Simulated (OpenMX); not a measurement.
## Y: 7 runs along one coordinate

System: Y (1 atom in the cell).
Method: Kohn-Sham DFT of a periodic cell, PBE, OpenMX 2013 PBE set, no spin polarisation (OpenMX 3.8.5).

The 7 runs differ only in the geometry, by an even scaling of the cell at fixed fractional positions. The structure derives from a Materials Project entry.

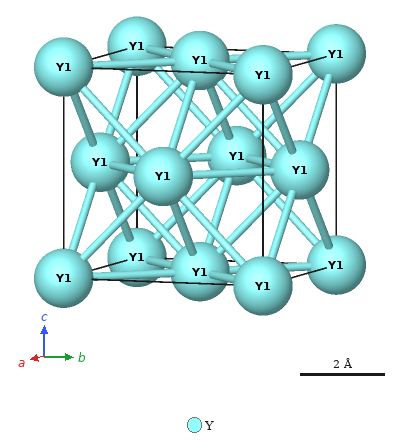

Figure 1. The structure of run 4 (ball-and-stick view of the cell 4 times as large as that of the calculation, set on its symmetry axes, seen slightly off an axis; atoms are numbered from 1 in the order of the input).

## Input of run 4
```
System.CurrrentDirectory             ./
System.Name                          Y
DATA.PATH                            ./DFT_DATA13
level.of.stdout                      1
level.of.fileout                     1
Species.Number                       1
<Definition.of.Atomic.Species
  Y   Y8.0-s3p2d2            Y_PBE13
Definition.of.Atomic.Species>

Atoms.Number                         1
Atoms.SpeciesAndCoordinates.Unit     FRAC
<Atoms.SpeciesAndCoordinates
    1  Y     0.0000000000    0.0000000000    0.0000000000   5.500  5.500
Atoms.SpeciesAndCoordinates>

Atoms.UnitVectors.Unit               Ang
<Atoms.UnitVectors
     0.0000000000    2.5519910612    2.5519910612
     2.5519910612    0.0000000000    2.5519910612
     2.5519910612    2.5519910612    0.0000000000
Atoms.UnitVectors>

scf.XcType                           GGA-PBE
scf.SpinPolarization                 off
scf.ElectronicTemperature            580.226
scf.energycutoff                     350.0
scf.maxIter                          100
scf.EigenvalueSolver                 band
scf.Kgrid                            9 9 9
scf.Mixing.Type                      rmm-diisk
scf.Init.Mixing.Weight               0.05
scf.Min.Mixing.Weight                0.001
scf.Max.Mixing.Weight                0.3
scf.Mixing.History                   25
scf.Mixing.StartPulay                8
scf.criterion                        1.0e-8
scf.stress.tensor                    on
MD.Type                              nomd
```

Command:
```bash
openmx Y.dat -nt 1 > Y.std
```

Lattice vectors (Å) and fractional positions of run 4:
```
   0.000000    2.551991    2.551991
   2.551991    0.000000    2.551991
   2.551991    2.551991    0.000000
Y   0.000000  0.000000  0.000000
```

Run 6 has the same physical settings and fractional positions; its lattice vectors (Å) are:
```
   0.000000    2.585574    2.585574
   2.585574    0.000000    2.585574
   2.585574    2.585574    0.000000
```

## Results, with one run withheld

| run | volume per atom (Å³) | free energy per atom, from the lowest run given (meV) |
| --- | --- | --- |
| 1 | 31.246 | 7.76 |
| 2 | 31.911 | 1.98 |
| 3 | 32.576 | 0.00 |
| 4 | 33.240 | 1.39 |
| 5 | 33.905 | 6.31 |
| 6 | 34.570 | ? |
| 7 | 35.235 | 24.96 |

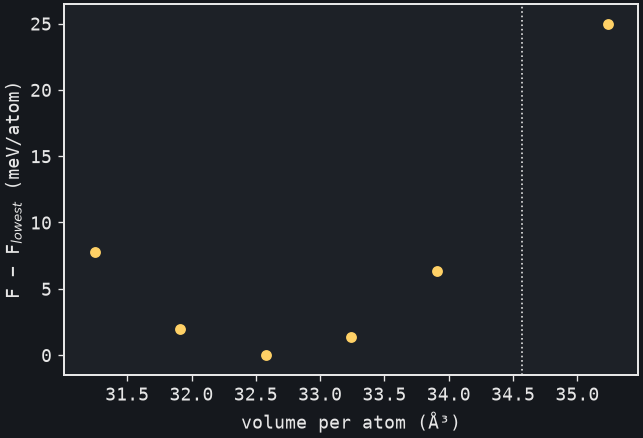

Figure 2. Free energy per atom of the runs given; the dotted line marks run 6.

Estimate the energy of run 6 from the others.

A cubic polynomial in V^(−2/3) (the Birch–Murnaghan form), fitted to the 6 runs given, misses them by at most 0.07 meV per atom. With x = V^(−2/3) − 0.09725 Å⁻², it reads F = 0.45115 − 1413.6 x + 1.0102e+06 x² − 9.2347e+06 x³ (meV per atom). At run 6 it gives 14.17 meV per atom, and the run itself gives 14.30. The fit has its minimum at 32.617 Å³ per atom, where V d²F/dV² gives 41.5 GPa: the bulk modulus at this level, since symmetry fixes the shape and the positions.

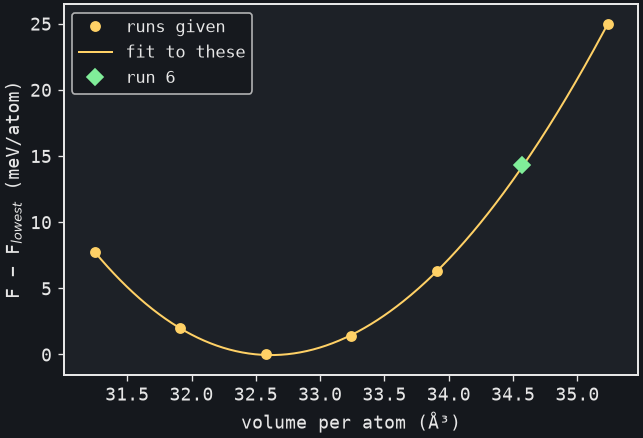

Figure 3. The fit and the withheld run.

## Some lines of the output (run 6)
```
[...]
  Cell_Volume =    233.290626198455 (Bohr^3)
        Total energy (Hartree) at MD = 1
   kloop=0
   kloop=1
   kloop=364
```

Notes: With a small basis of atomic orbitals these values can differ much from converged plane-wave results.

Cost: 7 timed runs behind this (PBE single point) took 23 to 27 s of wall time each (median 25 s), on one thread of Arm Neoverse V2. The hosts were shared, so the times are rough.
